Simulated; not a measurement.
Cell and atoms:

```yaml
crystal:
  lattice:
    - [12.28047, 0.00000, 0.00000]
    - [0.00000, 3.04757, 0.00000]
    - [-1.38413, 0.00000, 5.65035]
  atoms:
    - { symbol: Ga, position: [0.34116, 0.00000, 0.68527] }
    - { symbol: Ga, position: [0.15884, 0.50000, 0.31473] }
    - { symbol: Ga, position: [0.40953, 0.50000, 0.20521] }
    - { symbol: Ga, position: [0.09047, 0.00000, 0.79479] }
    - { symbol: O, position: [0.00353, 0.50000, 0.74334] }
    - { symbol: O, position: [0.49647, 0.00000, 0.25666] }
    - { symbol: O, position: [0.32663, 0.50000, 0.43677] }
    - { symbol: O, position: [0.17337, 0.00000, 0.56323] }
    - { symbol: O, position: [0.16450, 0.00000, 0.10915] }
    - { symbol: O, position: [0.33550, 0.50000, 0.89085] }
    - { symbol: Ga, position: [0.84116, 0.50000, 0.68527] }
    - { symbol: Ga, position: [0.65884, 0.00000, 0.31473] }
    - { symbol: Ga, position: [0.90953, 0.00000, 0.20521] }
    - { symbol: Ga, position: [0.59047, 0.50000, 0.79479] }
    - { symbol: O, position: [0.50353, 0.00000, 0.74334] }
    - { symbol: O, position: [0.99647, 0.50000, 0.25666] }
    - { symbol: O, position: [0.82663, 0.00000, 0.43677] }
    - { symbol: O, position: [0.67337, 0.50000, 0.56323] }
    - { symbol: O, position: [0.66450, 0.50000, 0.10915] }
    - { symbol: O, position: [0.83550, 0.00000, 0.89085] }
```

### Interpret the file: composition, symmetry and coordination.

It has the composition Ga2O3. The lattice is base-centred monoclinic and the space group C2/m (No. 12). Counting shared atoms by their share gives 8 Ga, 12 O, or 20 atoms. Ga takes two kinds of site: 4i with six O in a distorted octahedral arrangement at 1.94 to 2.08 Å; 4i with four O in a distorted tetrahedral arrangement at 1.84 to 1.87 Å. O takes three kinds of site: 4i with three Ga in a distorted trigonal planar arrangement at 1.84 to 1.94 Å; 4i with four Ga in a distorted tetrahedral arrangement at 1.87 to 2.08 Å; 4i with three Ga at 1.84 to 1.95 Å. The bonds build a three-dimensional framework.

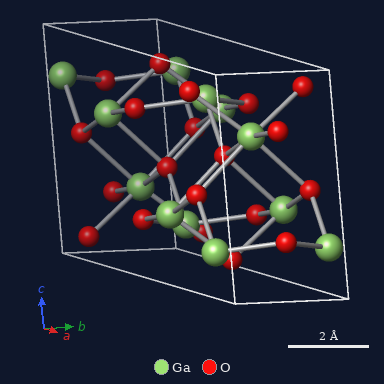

A ball-and-stick rendering, viewed slightly off an axis. Atoms at the boundary of the conventional unit cell (the box) are drawn once for each face, edge or corner they touch. Colours: gallium green, oxygen red.

Source of the structure: a structure based on an entry of the Materials Project. Earlier steps of the study, as a rule a relaxation of our own, may have changed the cell and positions, so they can lie some per cent off the listed ones. A calculation with the program used it as input.

At this level of theory the run's own cell isn't at rest (stretched, at -7 GPa), so its distances can differ from those at equilibrium, the more so the softer the solid.

Time and hardware: a run of the LDA single point behind this (10 atoms in its input) needed 14 s (wall time) on 8 threads of Intel Xeon at 2.1 GHz (Emerald Rapids), with a peak memory of 0.68 GiB. The command was `dft run input.yaml --threads 8 --pin off --max-ram 20480MiB --backend cpu --events-out ev --progress --plain --runs-dir out`. The host was shared, so the time is rough. The program was a development build.
